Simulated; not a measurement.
## What a change does: geometry relaxation on SnAu$_{5}$

System: SnAu$_{5}$ (6 atoms in the cell).
Method of run A: DFT PBEsol, scalar-relativistic, plane waves, PAW, no spin polarisation.

The structure derives from an entry of the Crystallography Open Database. Text and figures count atoms from 1; the logs count them from 0 in places.

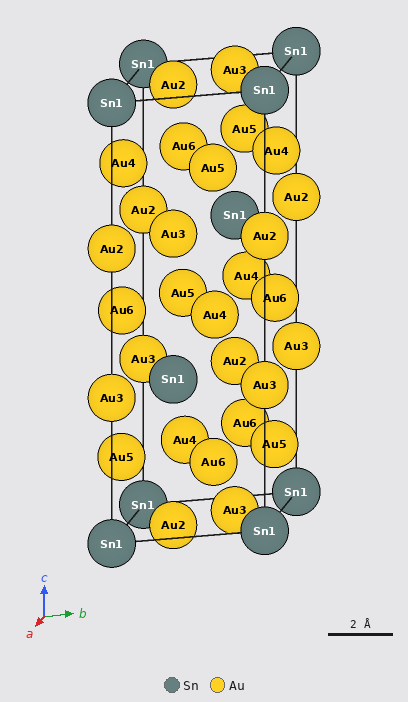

The input geometry (spheres-only view of the cell 3 times as large as that of the calculation, set on its symmetry axes, seen slightly off an axis; atoms are numbered from 1 in the order of the input). An atom can appear more than once, as a periodic image.

## The input, run A
```yaml
crystal:
  lattice:
    - [2.5459997064, 1.4699336158, 4.77767]
    - [-2.5459997064, 1.4699336158, 4.77767]
    - [0.0, -2.9398672317, 4.77767]
  atoms:
    - { symbol: Sn, position: [0.0, 0.0, 0.0] }
    - { symbol: Au, position: [0.6693, 0.6693, 0.6693] }
    - { symbol: Au, position: [0.3307, 0.3307, 0.3307] }
    - { symbol: Au, position: [0.5, 0.17365, 0.82635] }
    - { symbol: Au, position: [0.82635, 0.5, 0.17365] }
    - { symbol: Au, position: [0.17365, 0.82635, 0.5] }
basis:
  ecutwfc: 420
kpoints:
  mp_grid: { grid: [12, 12, 12] }
hamiltonian:
  xc: pbesol
scf:
  occupations: { method: gaussian, width: 0.1 }
output:
  forces: true
  stress: true
  eigenvalues: true
relax:
  adjacent_minimum: "off"
  f_tol: 0.01
  max_steps: 60
  cell: { stress_tol: 0.05 }
```

Launched with:
```bash
dft run input.yaml --threads 1 --pin off --max-ram 2560MiB --backend cpu --events-out ev --progress --plain --runs-dir out
```

Hardware: 1 thread of Intel Xeon @ 3.00GHz (Skylake/Cascade Lake), 16 GiB of memory available, shared host.

## Output, shortened to warnings, some set-up lines, iterations and results (run A)
```
Basis set: ecut = 420 eV, 2121 PW (Γ), exchange–correlation on 80×80×80 points (8 copies of the dense FFT grid, shifted against one another)
Symmetry: 6 space group operations
k-points: 189 of 1728 (time reversal used)
Initial density: superposition of atomic densities (neutral atoms: chi_scale 0, normalization atom), corrected by the library's trained network
[...]
SCF iter   1: F=—  HF=-70985.608168 eV  |F-HF|=—  |Δ(HF+E_count)|=         —  Δρ=5.36e-3  dr2=2.40e-2  ethr=1.77e-3  ⟨swp⟩=6.2  Hψ=44428  notcnv=0  defer=219
SCF iter   2: F=—  HF=-70985.603572 eV  |F-HF|=—  |Δ(HF+E_count)|=   4.60e-3  Δρ=2.54e-3  dr2=4.79e-3  ethr=2.20e-5  ⟨swp⟩=2.4  Hψ=20224  notcnv=0  defer=306
SCF iter   3: F=—  HF=-70985.602442 eV  |F-HF|=—  |Δ(HF+E_count)|=   1.13e-3  Δρ=5.62e-4  dr2=3.38e-4  ethr=4.39e-6  ⟨swp⟩=2.1  Hψ=16956  notcnv=0  defer=306
SCF iter   4: F=—  HF=-70985.602395 eV  |F-HF|=—  |Δ(HF+E_count)|=   4.76e-5  Δρ=1.18e-4  dr2=4.02e-5  ethr=3.10e-7  ⟨swp⟩=2.7  Hψ=21428  notcnv=0  defer=306
SCF iter   5: F=—  HF=-70985.602379 eV  |F-HF|=—  |Δ(HF+E_count)|=   1.57e-5  Δρ=4.45e-5  dr2=4.17e-6  ethr=3.68e-8  ⟨swp⟩=2.1  Hψ=17659  notcnv=0  defer=306
[... 31 lines ...]
SCF iter   2: F=—  HF=-70985.603886 eV  |F-HF|=—  |Δ(HF+E_count)|=   5.36e-6  Δρ=1.73e-6  dr2=4.84e-9  ethr=8.47e-12  ⟨swp⟩=2.8  Hψ=24035  notcnv=0
SCF iter   3: F=—  HF=-70985.603886 eV  |F-HF|=—  |Δ(HF+E_count)|=  9.17e-10  Δρ=6.68e-7  dr2=8.63e-10  ethr=4.44e-12  ⟨swp⟩=1.8  Hψ=12691  notcnv=0
SCF iter   4: F=-70985.603886 eV  HF=-70985.603886 eV  |F-HF|=1.46e-11  |Δ(HF+E_count)|=  3.20e-10  Δρ=2.41e-7  dr2=4.65e-11  ethr=1.00e-12  ⟨swp⟩=5.0  Hψ=53446  notcnv=0
SCF 6 converged in 4 iterations: F = -70985.603886 eV  dr2 = 4.65e-11
relax step   6: F+E_penalty+E_count = -70985.60388581 eV  Δ(F+E_penalty+E_count) = +6.686e-6 eV  max|allowed force component| = 1.951e-4 eV/Å  Δτ_max = 0.0000 Å  P = -0.007 …
basis re-selected at this cell: Δ(F+E_penalty+E_count) = +6.686e-6 eV, ΔP = -0.000 GPa vs the last step (what re-selecting the basis moved, of the pressure what is left beyond the Pulay correction that the steps carried, after the strain that the cell walked since its last selection, with what the …
SCF converged after 4 iterations
Free energy (F): -70985.603886 eV
Harris-Foulkes:  -70985.603886 eV  (|F-HF|=1.46e-11)
Internal energy: -70985.594818 eV  (E = F + TS)
E sigma→0 (E₀):  -70985.599352 eV
Entropy (-TS):   -0.009068 eV (-1.511 meV/atom)
Fermi energy:    19.306769 eV
--- Per-component energies (eV) ---
  E_band       = -1151.716947
  E_kinetic    = 3212.360912
  E_local      = -9585.062311  (includes V_loc(G=0)·N_el)
  E_nonlocal   = 356.814800
  E_hartree    = 4255.426380
  E_xc         = -1513.238032
  E_vxc        = -1471.512578  (∫ρ·V_xc dr)
  E_paw        = -51895.111708  (= ΣΔE_a)
  E_vpaw       = -2175.178066  (= ΣTr[D̂ρ^β])
  E_aug_tail   = 0.006919  (compensation charges beyond the density's cutoff)
  E_ewald      = -15818.624014
  E_core_change = 1.832235  (= ΣΔE_core)
  E_smearing   = -0.009068  (= −TS)
  E_closure    = 0.000000  (closes the sum)
  Σ components = -70985.603886   (vs F -70985.603886, Δ=0.00e0)
--- Forces (eV/Å), atoms counted from 1 ---
  atom   1  Sn    -0.00000000    -0.00000000    -0.00000000
  atom   2  Au     0.00000000     0.00000000    -0.00019513
  atom   3  Au    -0.00000000    -0.00000000     0.00019513
  atom   4  Au    -0.00003941     0.00006826     0.00000000
  atom   5  Au    -0.00003941    -0.00006826    -0.00000000
  atom   6  Au     0.00007882    -0.00000000    -0.00000000
  max |Σ_I F_I| component: 4.63e-17 eV/Å
--- Stress (GPa, compression-positive) ---
       -0.007689      -0.000000      -0.000000
       -0.000000      -0.007689      -0.000000
       -0.000000      -0.000000      -0.004562
  P = ⅓ Tr σ = -0.0066 GPa (-0.066 kbar)
--- Relaxed structure (5 steps of the walk, 5 accepted, 1 SCFs on fresh bases) ---
  F+E_penalty+E_count = -70985.60388581 eV   max|allowed force component| = 1.951e-4 eV/Å   (the final SCF, on the basis selected at the relaxed cell)
  cell:  # Å, volume = 107.2642 Å³
    - [2.5445637660511133, 1.4691045752830951, 4.782309400868719]
    - [-2.5445637660511133, 1.4691045752830951, 4.782309400868719]
[...]
```

Run B used a changed input.

## The two runs side by side

| quantity | run A | run B |
| --- | --- | --- |
| outcome | converged | converged |
| free energy per atom (eV) | −11830.9340 | −11700.7670 |
| energy per atom, smearing taken to zero (eV) | −11830.9332 | −11700.7663 |
| gap on the mesh (eV) | 0.00 | 0.00 |
| pressure (GPa) | −0.01 | 0.00 |
| volume per atom (Å³) | 17.88 | 17.41 |
| largest force (eV/Å) | 0.000 | 0.000 |
| SCF iterations | 29 | 39 |
| irreducible k-points | 189 | 189 |
| wall time (shared host) | 8.8 min | 10 min |

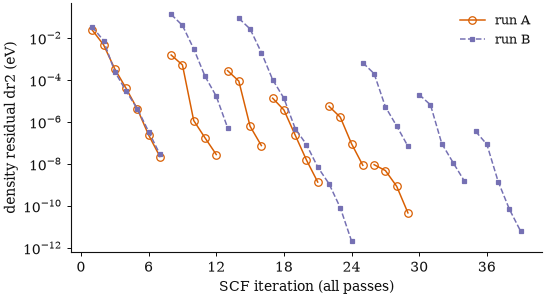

Convergence of the two runs: density residual dr2 against the SCF iteration. A break in a curve parts two SCF passes. Run A takes 29 iterations in all, and run B takes 39.

What was changed in the input?

The change (lines with − go, lines with + come):
```diff
-  xc: pbesol
+  xc: lda
```

The total energies belong to different methods, so their difference says nothing on which is more stable or more accurate. The volume per atom goes from 17.88 to 17.41 Å³. The functional changes from PBEsol to LDA. The SCF takes 39 iterations over all geometry steps against 29.

## Output, shortened to warnings, some set-up lines, iterations and results (run B)
```
Basis set: ecut = 420 eV, 2121 PW (Γ)
Symmetry: 6 space group operations
k-points: 189 of 1728 (time reversal used)
Initial density: superposition of atomic densities (neutral atoms: chi_scale 0, normalization atom), corrected by the library's trained network
[...]
SCF iter   1: F=—  HF=-70204.573980 eV  |F-HF|=—  |Δ(HF+E_count)|=         —  Δρ=8.01e-3  dr2=3.41e-2  ethr=1.77e-3  ⟨swp⟩=6.2  Hψ=44414  notcnv=0  defer=216
SCF iter   2: F=—  HF=-70204.566628 eV  |F-HF|=—  |Δ(HF+E_count)|=   7.35e-3  Δρ=4.05e-3  dr2=7.59e-3  ethr=3.13e-5  ⟨swp⟩=2.1  Hψ=18527  notcnv=0  defer=304
SCF iter   3: F=—  HF=-70204.564211 eV  |F-HF|=—  |Δ(HF+E_count)|=   2.42e-3  Δρ=5.90e-4  dr2=2.51e-4  ethr=6.96e-6  ⟨swp⟩=2.0  Hψ=15665  notcnv=0  defer=304
SCF iter   4: F=—  HF=-70204.564174 eV  |F-HF|=—  |Δ(HF+E_count)|=   3.65e-5  Δρ=1.24e-4  dr2=2.99e-5  ethr=2.30e-7  ⟨swp⟩=2.0  Hψ=21734  notcnv=0  defer=304
SCF iter   5: F=—  HF=-70204.564167 eV  |F-HF|=—  |Δ(HF+E_count)|=   7.35e-6  Δρ=4.37e-5  dr2=4.25e-6  ethr=2.74e-8  ⟨swp⟩=2.0  Hψ=16703  notcnv=0  defer=304
[... 41 lines ...]
SCF iter   3: F=—  HF=-70204.602167 eV  |F-HF|=—  |Δ(HF+E_count)|=   2.24e-8  Δρ=2.94e-6  dr2=1.45e-9  ethr=7.86e-11  ⟨swp⟩=3.0  Hψ=22770  notcnv=0
SCF iter   4: F=—  HF=-70204.602167 eV  |F-HF|=—  |Δ(HF+E_count)|=  2.33e-10  Δρ=2.38e-7  dr2=6.91e-11  ethr=1.33e-12  ⟨swp⟩=2.0  Hψ=22780  notcnv=0
SCF iter   5: F=-70204.602167 eV  HF=-70204.602167 eV  |F-HF|=1.46e-11  |Δ(HF+E_count)|=  2.91e-11  Δρ=7.22e-8  dr2=6.15e-12  ethr=1.00e-12  ⟨swp⟩=5.8  Hψ=45365  notcnv=0
SCF 6 converged in 5 iterations: F = -70204.602167 eV  dr2 = 6.15e-12
relax step   6: F+E_penalty+E_count = -70204.60216665 eV  Δ(F+E_penalty+E_count) = +8.820e-4 eV  max|allowed force component| = 4.353e-4 eV/Å  Δτ_max = 0.0000 Å  P = +0.003 …
basis re-selected at this cell: Δ(F+E_penalty+E_count) = +8.820e-4 eV, ΔP = +0.004 GPa vs the last step (what re-selecting the basis moved, of the pressure what is left beyond the Pulay correction that the steps carried, after the strain that the cell walked since its last selection, with what the …
SCF converged after 5 iterations
Free energy (F): -70204.602167 eV
Harris-Foulkes:  -70204.602167 eV  (|F-HF|=1.46e-11)
Internal energy: -70204.593199 eV  (E = F + TS)
E sigma→0 (E₀):  -70204.597683 eV
Entropy (-TS):   -0.008967 eV (-1.495 meV/atom)
Fermi energy:    19.802584 eV
--- Per-component energies (eV) ---
  E_band       = -1110.933778
  E_kinetic    = 3218.301090
  E_local      = -9396.819828  (includes V_loc(G=0)·N_el)
  E_nonlocal   = 377.844971
  E_hartree    = 4180.041009
  E_xc         = -1515.338602
  E_vxc        = -1477.432339  (∫ρ·V_xc dr)
  E_paw        = -51113.474370  (= ΣΔE_a)
  E_vpaw       = -2192.916351  (= ΣTr[D̂ρ^β])
  E_aug_tail   = 0.006565  (compensation charges beyond the density's cutoff)
  E_ewald      = -15958.192520
  E_core_change = 3.038487  (= ΣΔE_core)
  E_smearing   = -0.008967  (= −TS)
  E_closure    = 0.000000  (closes the sum)
  Σ components = -70204.602167   (vs F -70204.602167, Δ=0.00e0)
--- Forces (eV/Å), atoms counted from 1 ---
  atom   1  Sn    -0.00000000     0.00000000    -0.00000000
  atom   2  Au    -0.00000000     0.00000000    -0.00040940
  atom   3  Au    -0.00000000    -0.00000000     0.00040940
  atom   4  Au     0.00021763    -0.00037695    -0.00000000
  atom   5  Au     0.00021763     0.00037695     0.00000000
  atom   6  Au    -0.00043527    -0.00000000    -0.00000000
  max |Σ_I F_I| component: 1.57e-16 eV/Å
--- Stress (GPa, compression-positive) ---
       -0.010612      -0.000000      -0.000000
       -0.000000      -0.010612      -0.000000
       -0.000000      -0.000000       0.029724
  P = ⅓ Tr σ = 0.0028 GPa (0.028 kbar)
--- Relaxed structure (5 steps of the walk, 4 accepted, 1 SCFs on fresh bases) ---
  F+E_penalty+E_count = -70204.60216665 eV   max|allowed force component| = 4.353e-4 eV/Å   (the final SCF, on the basis selected at the relaxed cell)
  cell:  # Å, volume = 104.4698 Å³
    - [2.5227401453892306, 1.456504702019417, 4.7386572196148675]
    - [-2.5227401453892306, 1.456504702019417, 4.7386572196148675]
[...]
```

For both runs: Spin–orbit coupling is left out, which matters for Au.
